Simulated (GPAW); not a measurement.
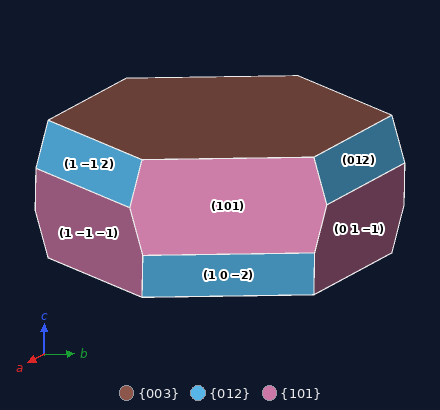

WN2, space group R-3m (No. 166), a = 2.890 Å, b = 2.890 Å, c = 16.400 Å, α = 90.00°, β = 90.00°, γ = 120.00°. BFDH (Bravais–Friedel–Donnay–Harker) growth shape, computed from the cell and space group alone: each face lies at a distance from the centre proportional to 1/d(hkl), with d taken for the first order that the space group does not extinguish. It ignores bonding, solvent and kinetics. Source: an entry of the Crystallography Open Database, as set up for an electronic-structure calculation. Forms under 0.4 % of the area are left out.

### Which form makes up most of the surface, and how much?

{003}, with 2 faces and about 49 % of the area; its spacing is d = 5.467 Å.

### Describe the habit.

It is plate-like. Widths along a, b and c stand as 1.00 : 1.00 : 0.39.

### How many faces does the whole crystal have, by form?

14 faces: 2 of {003}, 6 of {101} and 6 of {012}.

### List the forms with their spacings and shares.

| form | faces | d (Å) | share of area (%) |
| --- | --- | --- | --- |
| {003} | 2 | 5.467 | 49.3 |
| {101} | 6 | 2.474 | 34.2 |
| {012} | 6 | 2.394 | 16.5 |

The PBE single point behind this (3 atoms in its input) needed 6.4 min of wall time on one thread of Arm Neoverse V2. The host was shared with other jobs, which can slow a run.
